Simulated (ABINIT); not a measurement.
**Positron calculation of Bi2TeSe2 (part 2 of 2)**

The same run, continued: Bi2TeSe2 (R-3m, 5 atoms in the cell); Kohn-Sham DFT of a periodic cell, PBEsol, JTH PAW PBE v2.0 sp, no spin polarisation (ABINIT 10.8.3); cutoff 299.33 eV, 5×5×5 k-mesh, fermi-dirac of 0.05 eV. The structure derives from an entry of the Crystallography Open Database.

Geometry of the input (Å; fractional positions):
```
2.0915  1.2075  9.7123
-2.0915  1.2075  9.7123
0.0000  -2.4151  9.7123
Bi 0.6019  0.6019  0.6019
Bi 0.3981  0.3981  0.3981
Te 0.0000  0.0000  0.0000
Se 0.7884  0.7884  0.7884
Se 0.2116  0.2116  0.2116
```

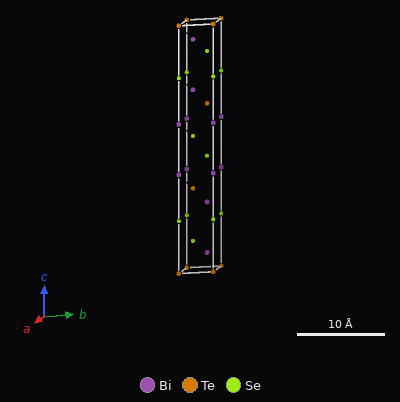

The structure as given in the input (ball-and-stick view of the cell 3 times as large as that of the calculation, set on its symmetry axes, seen slightly off an axis). An atom can appear more than once, as a periodic image.

Log, continued:
```
 Mean square residual over all n,k,spin=   14.853E-09; max=  16.912E-07
 reduced coordinates (array xred) for    5 atoms
       0.601940000000      0.601940000000      0.601940000000
       0.398060000000      0.398060000000      0.398060000000
       0.000000000000      0.000000000000      0.000000000000
       0.788400000000      0.788400000000      0.788400000000
       0.211600000000      0.211600000000      0.211600000000
 rms dE/dt=  4.0417E-01; max dE/dt=  6.1412E-01; dE/dt below (all hartree)
    1       0.614121113744      0.614121113744      0.614121113744
    2      -0.614121113744     -0.614121113744     -0.614121113744
    3       0.000000000000      0.000000000000      0.000000000000
    4       0.176737378878      0.176737378878      0.176737378878
    5      -0.176737378878     -0.176737378878     -0.176737378878

 cartesian coordinates (angstrom) at end:
    1      0.00000000000000    -0.00000000000000    17.53872577993980
    2     -0.00000000000000     0.00000000000000    11.59827421996019
    3      0.00000000000000     0.00000000000000     0.00000000000000
    4     -0.00000000000000     0.00000000000000    22.97161079992116
    5      0.00000000000000    -0.00000000000000     6.16538919997884

 cartesian forces (hartree/bohr) at end:
    1      0.00000000000000     0.00000000000000    -0.03346043497012
    2      0.00000000000000     0.00000000000000     0.03346043497012
    3     -0.00000000000000     0.00000000000000    -0.00000000000000
    4     -0.00000000000000    -0.00000000000000    -0.00962954935172
    5     -0.00000000000000    -0.00000000000000     0.00962954935172
 frms,max,avg= 1.2713924E-02 3.3460435E-02   0.000E+00  0.000E+00  0.000E+00 h/b

 cartesian forces (eV/Angstrom) at end:
    1      0.00000000000000     0.00000000000000    -1.72060474598751
    2      0.00000000000000     0.00000000000000     1.72060474598751
    3     -0.00000000000000     0.00000000000000    -0.00000000000000
    4     -0.00000000000000    -0.00000000000000    -0.49517133686677
    5     -0.00000000000000    -0.00000000000000     0.49517133686677
 frms,max,avg= 6.5377625E-01 1.7206047E+00   0.000E+00  0.000E+00  0.000E+00 e/A
 length scales=  1.889726125908  1.889726125908  1.889726125908 bohr
              =  1.000000000000  1.000000000000  1.000000000000 angstroms
 Fermi (or HOMO) energy (hartree) =  -0.16813   Average Vxc (hartree)=  -0.35554
 Eigenvalues (hartree) for nkpt=  19  k points:
 kpt#   1, nband= 18, wtk=  0.00800, kpt=  0.0000  0.0000  0.0000 (reduced coord)
  -0.69997   -0.66765   -0.63135   -0.54143   -0.47514   -0.25150   -0.25043   -0.24345
  -0.24345   -0.23264   -0.23264   -0.21265   -0.21265   -0.17730   -0.15944   -0.14128
  -0.14128   -0.08864
      occupation numbers for kpt#   1
   2.00000    2.00000    2.00000    2.00000    2.00000    2.00000    2.00000    2.00000
   2.00000    2.00000    2.00000    2.00000    2.00000    1.98646    0.01745    0.00000
   0.00000    0.00000
 prteigrs : prtvol=0 or 1, do not print more k-points.

--- !EnergyTerms
iteration_state     : {dtset: 1, }
comment             : Components of total free energy in Hartree
kinetic             :  1.29960766845207E+01
hartree             :  3.02442338571669E+00
xc                  : -2.49832467402647E+01
Ewald energy        : -3.80138187055598E+01
psp_core            :  1.09940509037080E+01
local_psp           : -7.62723113933423E+00
PAW spherical_terms :  4.65051158150947E+00
internal            : -3.89592340297038E+01
'-kT*entropy'       : -3.36395409183957E-06
total_energy        : -3.89592373936578E+01
total_energy_eV     : -1.06013485656769E+03
...

--- !EnergyTermsDC
iteration_state     : {dtset: 1, }
comment             : '"Double-counting" decomposition of free energy'
band_energy         : -1.08807441985460E+01
Ewald energy        : -3.80138187055598E+01
psp_core            :  1.09940509037080E+01
xc_dc               : -1.21395795565228E+01
PAW spherical_terms :  1.10808576567014E+01
internal            : -3.89592339002193E+01
'-kT*entropy'       : -3.36395409183957E-06
total_energy_dc     : -3.89592372641734E+01
total_energy_dc_eV  : -1.06013485304424E+03
...

--- !EnergyTermsWithPAWCore
iteration_state     : {dtset: 1, }
comment             : 'Components of total free energy, including PAW core contributions'
Total energy        : -5.46992507490214E+04
Total energy DC     : -5.46992507488919E+04
Total energy (eV)   : -1.48844243949739E+06
Total energy DC (eV): -1.48844243949386E+06
...

 Cartesian components of stress tensor (hartree/bohr^3)
  sigma(1 1)= -6.91493312E-05  sigma(3 2)=  0.00000000E+00
  sigma(2 2)= -6.91493311E-05  sigma(3 1)=  0.00000000E+00
  sigma(3 3)= -7.92327065E-05  sigma(2 1)=  0.00000000E+00

-Cartesian components of stress tensor (GPa)         [Pressure=  2.1333E+00 GPa]
- sigma(1 1)= -2.03444356E+00  sigma(3 2)=  0.00000000E+00
- sigma(2 2)= -2.03444356E+00  sigma(3 1)=  0.00000000E+00
- sigma(3 3)= -2.33110671E+00  sigma(2 1)=  0.00000000E+00

================================================================================
== DATASET  2 ==================================================================

--- !DatasetInfo
iteration_state: {dtset: 2, }
dimensions: {natom: 5, nkpt: 1, mband: 1, nsppol: 1, nspinor: 1, nspden: 1, mpw: 872, }
cutoff_energies: {ecut:  11.0, pawecutdg:  22.0, }
electrons: {nelect:   1.00000000E+00, charge:   0.00000000E+00, occopt:   2.00000000E+00, tsmear:   1.00000000E-02, }
meta: {optdriver: 0, ionmov: 0, optcell: 0, iscf: 17, paral_kgb: 0, }
...

 mkfilename : getden/=0, take file _DEN from output of DATASET   1.

 Real(R)+Recip(G) space primitive vectors, cartesian coordinates (Bohr,Bohr^-1):
 R(1)=  3.9523622  2.2818974 18.3536500  G(1)=  0.1265066  0.0730386  0.0181617
 R(2)= -3.9523622  2.2818974 18.3536500  G(2)= -0.1265066  0.0730386  0.0181617
 R(3)=  0.0000000 -4.5637948 18.3536500  G(3)=  0.0000000 -0.1460773  0.0181617
 Unit cell volume ucvol=  9.9317675E+02 bohr^3
 Angles (23,13,12)=  2.41252721E+01  2.41252721E+01  2.41252721E+01 degrees

 Coarse grid specifications (used for wave-functions):

 getcut: wavevector=  0.0000  0.0000  0.0000  ngfft=  60  60  60
         ecut(hartree)=     11.000   => boxcut(ratio)=   2.12628

 Fine grid specifications (used for densities):

 getcut: wavevector=  0.0000  0.0000  0.0000  ngfft=  80  80  80
         ecut(hartree)=     22.000   => boxcut(ratio)=   2.00462

--- Pseudopotential description ------------------------------------------------
- pspini: atom type   1  psp file is ./Bi.GGA_PBE-JTH_sp.xml
 Pseudopotential format is: paw10
 basis_size (lnmax)=  4 (lmn_size=  8), orbitals=   0   0   1   1
 Spheres core radius: rc_sph= 2.90574018
 Shapefunction is SIN type: shapef(r)=[sin(pi*r/rshp)/(pi*r/rshp)]**2
 Radius for shape functions =  2.20555141
 Compensation charge density is not taken into account in XC energy/potential

- pspini: atom type   2  psp file is ./Te.GGA_PBE-JTH.xml
 Pseudopotential format is: paw10
 basis_size (lnmax)=  4 (lmn_size=  8), orbitals=   0   0   1   1
 Spheres core radius: rc_sph= 2.31107438
 Shapefunction is SIN type: shapef(r)=[sin(pi*r/rshp)/(pi*r/rshp)]**2
 Radius for shape functions =  2.10488624
 Compensation charge density is not taken into account in XC energy/potential

- pspini: atom type   3  psp file is ./Se.GGA_PBE-JTH.xml
 Pseudopotential format is: paw10
 basis_size (lnmax)=  4 (lmn_size=  8), orbitals=   0   0   1   1
 Spheres core radius: rc_sph= 2.21132333
 Shapefunction is BESSEL type: shapef(r,l)=aa(1,l)*jl(q(1,l)*r)+aa(2,l)*jl(q(2,l)*r)
 Radius for shape functions =  2.00656599
 Compensation charge density is not taken into account in XC energy/potential

--------------------------------------------------------------------------------

================================================================================

--- !BeginCycle
iteration_state: {dtset: 2, }
solver: {iscf: 17, nstep: 80, nline: 10, wfoptalg: 10, }
tolerances: {toldfe: 1.00E-07, }
...

     iter   Etot(hartree)      deltaE(h)  residm     nres2
 ETOT  1  -39.094349905980    -3.909E+01 4.897E-02 1.121E+00
 ETOT  2  -39.096705715426    -2.356E-03 3.096E-06 7.409E-01
 ETOT  3  -39.096708642596    -2.927E-06 1.916E-07 3.688E-01
 ETOT  4  -39.096708948464    -3.059E-07 4.116E-08 2.349E-01
 ETOT  5  -39.096709019446    -7.098E-08 9.679E-09 1.124E-01
 ETOT  6  -39.096709036631    -1.718E-08 2.323E-09 2.427E-02

 At SCF step    6, etot is converged :
  for the second time, diff in etot=  1.718E-08 < toldfe=  1.000E-07

--- !ResultsGS
iteration_state: {dtset: 2, }
comment   : Summary of ground state results
lattice_vectors:
- [  3.9523622,   2.2818974,  18.3536500, ]
- [ -3.9523622,   2.2818974,  18.3536500, ]
- [  0.0000000,  -4.5637948,  18.3536500, ]
lattice_lengths: [  18.91255,   18.91255,   18.91255, ]
lattice_angles: [ 24.125,  24.125,  24.125, ] # degrees, (23, 13, 12)
lattice_volume:   9.9317675E+02
convergence: {deltae: -1.718E-08, res2:  2.427E-02, residm:  2.323E-09, diffor:  0.000E+00, }
etotal    :  -3.90967090E+01
entropy   :   0.00000000E+00
fermie    :  -1.37471772E-01
cartesian_stress_tensor: null
pressure_GPa: null
xred      :
- [  6.0194E-01,   6.0194E-01,   6.0194E-01, Bi]
- [  3.9806E-01,   3.9806E-01,   3.9806E-01, Bi]
- [  0.0000E+00,   0.0000E+00,   0.0000E+00, Te]
- [  7.8840E-01,   7.8840E-01,   7.8840E-01, Se]
- [  2.1160E-01,   2.1160E-01,   2.1160E-01, Se]
cartesian_forces: null
force_length_stats: {min: null, max: null, mean: null, }
...

 Integrated electronic density in atomic spheres:
 ------------------------------------------------
 Atom  Sphere_radius  Integrated_density
    1        2.90574          0.01194963
    2        2.90574          0.01194963
    3        2.31107          0.00039525
    4        2.21132          0.02180903
    5        2.21132          0.02180903

--------------------------------------------------------------------------------
 Results for electron-positron annihilation:

 # Zero-positron density limit of Arponen and Pajanne fitted by Sterne & Kaiser
   Ref.: P.A. Sterne and J.H. Kaiser, Phys. Rev. B 43, 13892 (1991)
 # Enhancement factor of Sterne & Kaiser
   Ref.: P.A. Sterne and J.H. Kaiser, Phys. Rev. B 43, 13892 (1991)

 Positron lifetime                         (ps)   =  2.50473679E+02
 Positron lifetime with IPM for core elec. (ps)   =  2.53275786E+02
 Annihilation rate                         (ns-1) =  3.99243547E+00
 Annihilation rate with IPM for core elec. (ns-1) =  3.94826531E+00

 Annihilation rate core/valence decomposition:
   Core    contribution to ann.rate          (ns-1) =  2.02613335E-01
   Valence contribution to ann.rate          (ns-1) =  3.78982214E+00
   Core    contribution to ann.rate with IPM (ns-1) =  1.28396765E-01
   Valence contribution to ann.rate with IPM (ns-1) =  3.81986855E+00

 Annihilation rate PAW decomposition:
   Plane-wave contribution to ann.rate          (ns-1) =  3.97069494E+00
   Plane-wave valence contribution to ann.rate  (ns-1) =  3.81321667E+00
   On-site core contribution to ann.rate        (ns-1) =  4.51350673E-02
   On-site valence contribution to ann.rate     (ns-1) = -2.33945308E-02
   Plane-wave contribution to ann.rate with IPM (ns-1) =  3.91690385E+00
   Plane-wave core contrb. to ann.rate with IPM (ns-1) =  6.81786245E-02

      (*) IPM=Independent particle Model

================================================================================

 ----iterations are completed or convergence reached----

 Mean square residual over all n,k,spin=   23.230E-10; max=  23.230E-10
 reduced coordinates (array xred) for    5 atoms
       0.601940000000      0.601940000000      0.601940000000
       0.398060000000      0.398060000000      0.398060000000
       0.000000000000      0.000000000000      0.000000000000
       0.788400000000      0.788400000000      0.788400000000
       0.211600000000      0.211600000000      0.211600000000
 rms dE/dt=  0.0000E+00; max dE/dt=  0.0000E+00; dE/dt below (all hartree)
    1       0.000000000000      0.000000000000      0.000000000000
    2       0.000000000000      0.000000000000      0.000000000000
    3       0.000000000000      0.000000000000      0.000000000000
    4       0.000000000000      0.000000000000      0.000000000000
    5       0.000000000000      0.000000000000      0.000000000000

 cartesian coordinates (angstrom) at end:
    1      0.00000000000000    -0.00000000000000    17.53872577993980
    2     -0.00000000000000     0.00000000000000    11.59827421996019
    3      0.00000000000000     0.00000000000000     0.00000000000000
    4     -0.00000000000000     0.00000000000000    22.97161079992116
    5      0.00000000000000    -0.00000000000000     6.16538919997884
 length scales=  1.889726125908  1.889726125908  1.889726125908 bohr
              =  1.000000000000  1.000000000000  1.000000000000 angstroms
 Fermi (or HOMO) energy (hartree) =  -0.13747   Average Vxc (hartree)=  -0.32229
 Eigenvalues (hartree) for nkpt=   1  k points:
 kpt#   1, nband=  1, wtk=  1.00000, kpt=  0.0000  0.0000  0.0000 (reduced coord)
  -0.13747

--- !EnergyTerms
iteration_state     : {dtset: 2, }
comment             : Components of total free energy in Hartree
kinetic             :  9.20087422724095E-02
local_psp           : -2.63638946608278E-01
PAW spherical_terms :  4.02014310704472E-03
positronic          : -1.67610061228821E-01
electronic          : -3.89592372641734E+01
electron_positron_interaction:  6.78351807357572E-03
total_energy        : -3.91200638073286E+01
total_energy_eV     : -1.06451116622864E+03
...

--- !EnergyTermsDC
iteration_state     : {dtset: 2, }
comment             : '"Double-counting" decomposition of free energy'
band_energy         : -1.37471772452986E-01
PAW spherical_terms :  0.00000000000000E+00
electron_positron_dc: -6.78351807792245E-03
positronic          : -1.44255290530907E-01
electronic          : -3.89592372641734E+01
electron_positron_interaction:  6.78351807357572E-03
total_energy_dc     : -3.90967090366307E+01
total_energy_dc_eV  : -1.06387565054249E+03
...

== END DATASET(S) ==============================================================
================================================================================

 -outvars: echo values of variables after computation  --------
            acell      1.8897261259E+00  1.8897261259E+00  1.8897261259E+00 Bohr
           etotal1    -3.8959237264E+01
           etotal2    -3.9096709037E+01
            fcart1     1.3341172078E-17  1.0804285813E-17 -3.3460434970E-02
                       7.3733844364E-19  3.5415113481E-18  3.3460434970E-02
                      -7.0058014750E-18  2.3400467666E-19 -0.0000000000E+00
                      -4.4194345951E-19 -5.5315286331E-18 -9.6295493517E-03
                      -6.6307655867E-18 -9.0482732047E-18  9.6295493517E-03
            fcart2     9.9999999999E+99  9.9999999999E+99  9.9999999999E+99
                       9.9999999999E+99  9.9999999999E+99  9.9999999999E+99
                       9.9999999999E+99  9.9999999999E+99  9.9999999999E+99
                       9.9999999999E+99  9.9999999999E+99  9.9999999999E+99
                       9.9999999999E+99  9.9999999999E+99  9.9999999999E+99
            rprim      2.0915000000E+00  1.2075280880E+00  9.7123333333E+00
                      -2.0915000000E+00  1.2075280880E+00  9.7123333333E+00
                       0.0000000000E+00 -2.4150561760E+00  9.7123333333E+00
           strten1    -6.9149331239E-05 -6.9149331055E-05 -7.9232706533E-05
                       0.0000000000E+00  0.0000000000E+00  0.0000000000E+00
           strten2     9.9999999999E+99  9.9999999999E+99  9.9999999999E+99
                       9.9999999999E+99  9.9999999999E+99  9.9999999999E+99
           xangst      3.6112307861E-17 -2.9407999714E-16  1.7538725780E+01
                      -1.5081450881E-16  5.9078107840E-17  1.1598274220E+01
                       0.0000000000E+00  0.0000000000E+00  0.0000000000E+00
                      -8.0956929527E-17  3.4602353249E-16  2.2971610800E+01
                       2.2206457202E-17 -1.9147962925E-17  6.1653892000E+00
             xred      6.0194000000E-01  6.0194000000E-01  6.0194000000E-01
                       3.9806000000E-01  3.9806000000E-01  3.9806000000E-01
                       0.0000000000E+00  0.0000000000E+00  0.0000000000E+00
                       7.8840000000E-01  7.8840000000E-01  7.8840000000E-01
                       2.1160000000E-01  2.1160000000E-01  2.1160000000E-01
 Calculation completed.
```

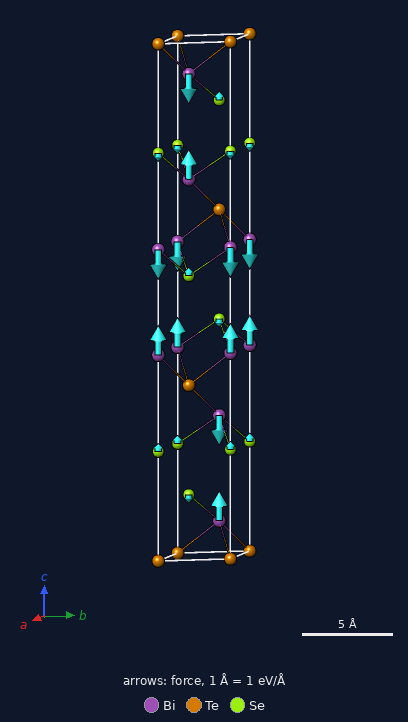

Forces on the atoms as teal arrows (ball-and-stick view of the cell 3 times as large as that of the calculation, set on its symmetry axes, seen slightly off an axis). The largest act on Bi1, Bi2 (1.72 eV/Å). Atoms are counted from 1 in the order of the input and aren't labelled in the picture. The geometry is not a stationary point of this energy.

The ABINIT run behind this (5 atoms in its input) took 1.8 min on one thread of Arm Neoverse V1. Launch command: `abinit run.abi > log 2>&1`. The host was shared with other jobs.
